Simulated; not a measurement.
System: Ti$_{3}$Hg.

```cif
data_structure
_symmetry_space_group_name_H-M 'P 1'
_symmetry_Int_Tables_number 1
_cell_length_a 4.1367
_cell_length_b 4.1367
_cell_length_c 4.1367
_cell_angle_alpha 90.000
_cell_angle_beta 90.000
_cell_angle_gamma 90.000
_cell_volume 70.79
loop_
_atom_site_label
_atom_site_type_symbol
_atom_site_fract_x
_atom_site_fract_y
_atom_site_fract_z
_atom_site_occupancy
Ti1 Ti 0.50000 0.50000 0.00000 1
Ti2 Ti 0.00000 0.50000 0.50000 1
Ti3 Ti 0.50000 0.00000 0.50000 1
Hg1 Hg 0.00000 0.00000 0.00000 1
```

Space group Pm-3m; computed without spin polarisation.

These are results of an electronic-structure code, DFT PBE, scalar-relativistic, plane waves, PAW, not measurements.

### Predict the valence pseudo-density and electron localisation function between the atoms.

Ti–Ti (2.93 Å): the density is about 0.18 e/Å³ at the midpoint; the ELF is about 0.25 at the midpoint (no shared electron pair shows on this line).
Ti–Hg (2.93 Å): ρ is about 0.24 e/Å³ halfway, with its minimum of 0.21 e/Å³ about 1.3 Å from Ti; the ELF is about 0.30 at the midpoint.

### Does the calculation make it a metal, or give it a gap?

It is metallic or semimetallic at this level of theory: no gap opens.

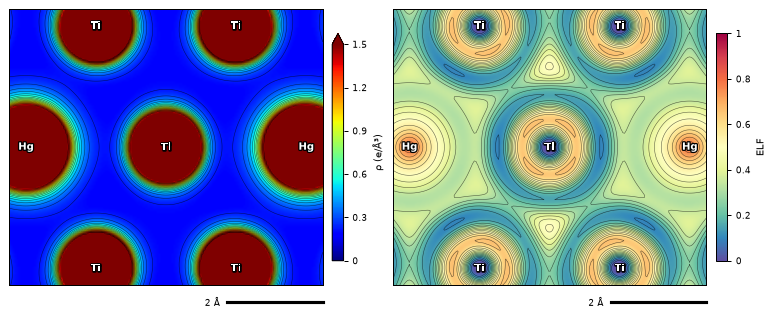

Computed valence pseudo-density and electron localisation function on the (111) plane of the conventional cell, in this order. 

Run time: the PBE single point behind this (4 atoms in its input) needed 5 s (wall time) on one thread (processor not recorded). Launch command: `dft run input.yaml --threads 1 --pin off --max-ram 3072MiB --backend cpu --events-out ev --progress --plain --runs-dir out`. The program was a development build.
